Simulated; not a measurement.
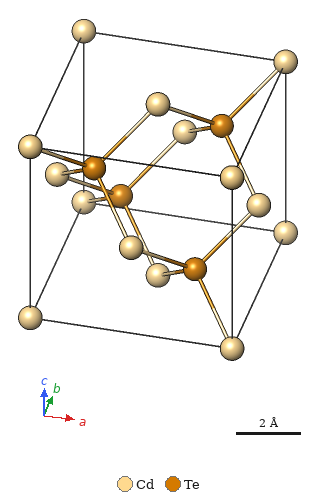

Phonons of crystalline CdTe, space group F-43m (No. 216), at the zone centre of a doubled cell. A ball-and-stick model of the conventional cell (2 times the calculation's cell), seen from a free direction. Lengths and directions refer to the drawn axes.

All numbers below come from DFT PBE, scalar-relativistic, plane waves, PAW.

The input:
```yaml
crystal:
  lattice:
    - [0.0, -3.308686698, -3.308686698]
    - [0.0, 3.308686698, -3.308686698]
    - [6.617373396, 0.0, 0.0]
  atoms:
    - { symbol: Cd, position: [0.5, 0.5, 0.5] }
    - { symbol: Cd, position: [0.0, 0.0, 0.0] }
    - { symbol: Te, position: [1.0, 0.5, 0.25] }
    - { symbol: Te, position: [0.5, 0.0, 0.75] }
basis:
  ecutwfc: 420
kpoints:
  mp_grid: { grid: [8, 8, 6] }
hamiltonian:
  xc: pbe
scf:
  occupations: { method: gaussian, width: 0.05 }
output:
  eigenvalues: true
phonons:
  method: fd
  supercell: [1, 1, 1]
  amplitude: 0.02
  eigenvectors: true
  dielectric: false
```

Run as
```bash
dft run input.yaml --threads 2 --pin off --max-ram 5120MiB --backend cpu --events-out ev --progress --plain --runs-dir out
```

Frequencies are those without the non-analytic (LO–TO) term.

> Which modes does it have, at what frequencies, and is it stable there?

The calculation's cell holds 4 atoms, so there are 9 modes besides the translations, in 5 levels. No level is unstable.

| level | degeneracy | frequency (cm⁻¹) | origin |
| --- | --- | --- | --- |
| 1 | 2 | 35 | zone boundary |
| 2 | 1 | 120 | zone boundary |
| 3 | 1 | 122 | zone boundary |
| 4 | 3 | 130 | zone centre |
| 5 | 2 | 135 | zone boundary |

The modes drawn as arrows (one member of each degenerate set):

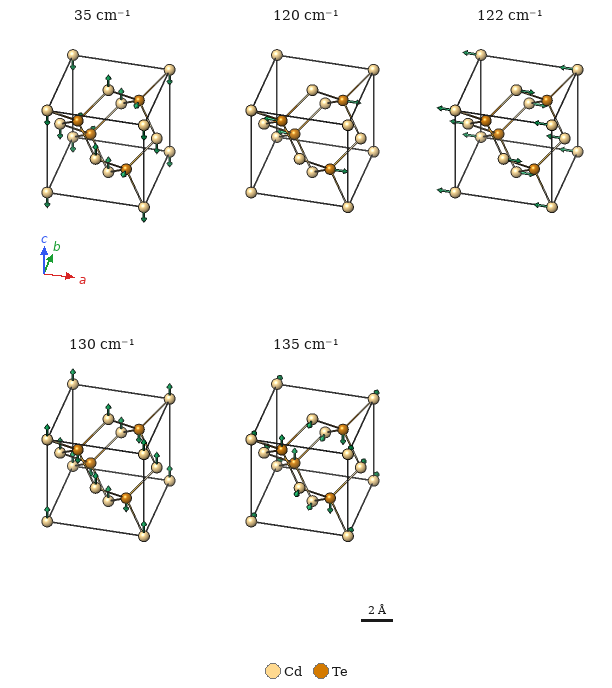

The PBE phonon run behind this needed 2.1 min of wall time on 2 threads of Arm Neoverse V2, with a peak memory of 1.1 GiB. The host was shared with other jobs. The program was a development build.
